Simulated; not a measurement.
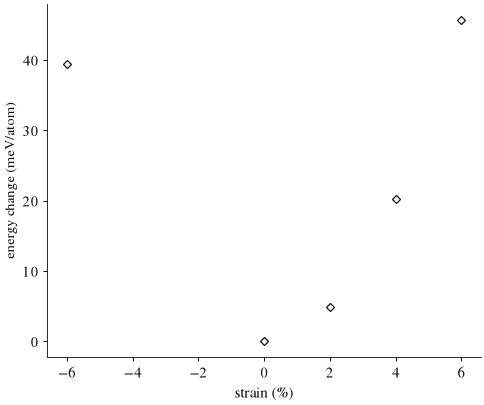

The picture above shows the energy change against strain for YHg, space group Pm-3m (No. 221).

Structure:
```xyz
2
Lattice="3.7274 0.0000 0.0000 0.0000 3.7274 0.0000 0.0000 0.0000 3.7274" Properties=species:S:1:pos:R:3 pbc="T T T"
Y     1.8637    1.8637    1.8637
Hg    0.0000    0.0000    0.0000
```

Computed with an electronic-structure code: energy, stress and cell of a relaxed crystal along a series of strains, atoms and what the cell freedom names relaxed within the symmetry; plane waves with PAW datasets, Γ-centred k mesh; energies extrapolated to zero smearing. Level: PBE, no spin polarisation.

- wave cutoff: 420 eV
- k mesh: 12×12×12
- occupations: Gaussian
- smearing width: 0.1 eV
- strain kind: biaxial in the ab plane
- cell freedom: length and tilt of c free

The points at strain −4 % and −2 % are left out of the plot. What values does the calculation give there?

| strain (%) | energy change (meV/atom) |
| --- | --- |
| −4 | 19.23 |
| −2 | 4.89 |

Wall times with 2 atoms in the input: PBE single point, 4 s; PBE cell relaxation (6 runs), 22 to 33 s each. They ran on one thread (processor not recorded). Each time covers all that its run computed. The program was a development build.
